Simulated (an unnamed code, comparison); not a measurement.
System: LiGaO₂ (beta, orthorhombic), space group Pna2_1 (No. 33).

Starting cell:
```xyz
16
Lattice="5.3950 0.0000 0.0000 0.0000 6.3670 0.0000 0.0000 0.0000 5.0050" Properties=species:S:1:pos:R:3 pbc="T T T"
Li    2.2551    0.8150    2.5526
Li    3.1399    5.5520    0.0500
Li    0.4424    3.9985    0.0500
Li    4.9526    2.3685    2.5526
Ga    0.4438    0.8040    0.0000
Ga    4.9512    5.5630    2.5025
Ga    2.2537    3.9875    2.5025
Ga    3.1413    2.3795    0.0000
O     0.3679    0.7112    1.8493
O     5.0271    5.6558    4.3518
O     2.3296    3.8947    4.3518
O     3.0654    2.4723    1.8493
O     2.1952    0.8761    4.4730
O     3.1998    5.4909    1.9705
O     0.5023    4.0596    1.9705
O     4.8927    2.3074    4.4730
```

Calculation (unnamed code): density functional and related methods for the ideal system with static nuclei, beside a published experiment.

```tsv
setting	value
method	PBEsol
wave cutoff	420 eV
k mesh	4x4x6
```

The measurement: Raman spectroscopy; bulk crystal.

Where a cell is printed it is the start; the values come from the cell relaxed at the level named.

Predict the comparison of calculated and measured values of the phonon frequency. The cases: A1 no.1; B1 no.2; A1 no.3.

The mean deviation, computed less measured, is −9.5 cm⁻¹ and the mean absolute deviation 9.5 cm⁻¹; every computed value is too low. The largest miss is that of A1 no.3: 240.0 computed against 252.1 cm⁻¹ measured. The values, computed (measured): A1 no.1 121.8 (128.7); B1 no.2 194.8 (204.2); A1 no.3 240.0 (252.1).

```tsv
value	computed phonon frequency (cm⁻¹)	measured
A1 no.1	121.8	128.7
B1 no.2	194.8	204.2
A1 no.3	240.0	252.1
```

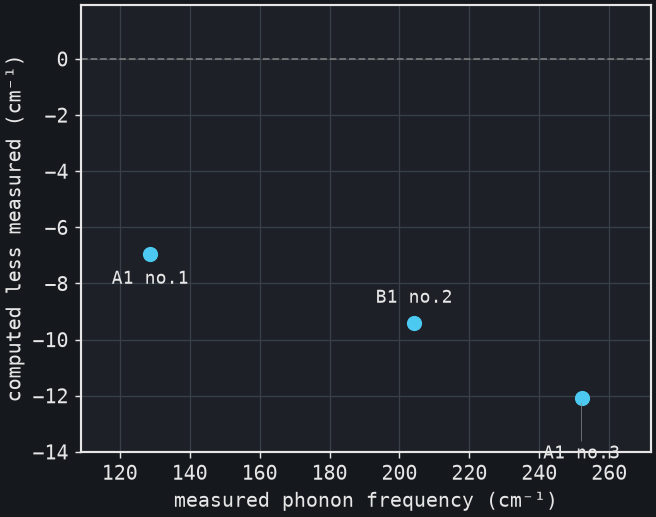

The deviations are plotted against the measured values.

Note: measured value quoted from an earlier experiment; about the measurement of A1 no.1: Literature value; TO or LO character not stated; lowest A1 mode, well apart from the next, and its TO and LO levels coincide; about the measurement of B1 no.2: Literature value; TO or LO character not stated; the paper's number counts observed lines; only the second computed B1 mode lies in this region, with TO and LO nearly equal; about the measurement of A1 no.3: Literature value; TO or LO character not stated; the paper's number counts observed lines; the third computed A1 mode stands well apart from its neighbours, with TO and LO equal.

Notes kept with the whole set of runs made for this paper; some concern runs or levels that aren't shown here:
- Warning in the output of PBEsol gamma on 4×4×6: WARN: field response: ε∞ stands inside a basis, on 4×4×6 points; the force constants stand on the 4×4×6 k-mesh, whose period is 13.996 times the interband length at k = (0.0000, 0.0000, 0.0000), direct gap 3.264 eV, under 14: take them and everything formed from them as unconverged, and compare with a denser kpoints.mp_grid
- The runs used are flagged as follows: the k mesh is coarse for the response to a field (PBEsol gamma on 4×4×6).

Cost: 11 of the runs behind this (unnamed code) took 4.1 s to 5.3 min of wall time each (median 63 s), on 8 threads of various Arm Neoverse and Intel Xeon processors. Among them: PBE single point (16 atoms), 4.1 s; PBEsol single point (16 atoms), 5.6 s; PBEsol cell relaxation (2 runs, 16 atoms), 28 to 51 s each; PBE+D3(BJ) cell relaxation (16 atoms), 96 s; PBE phonon run, 4.1 min; PBEsol phonon run, 5.3 min. Launch command: `dft run input.yaml --threads 8 --pin off --max-ram 22528MiB --backend cpu --events-out ev --progress --plain --runs-dir out`. Each time covers all that its run computed. The hosts were shared with other jobs. The unnamed code was a development build.
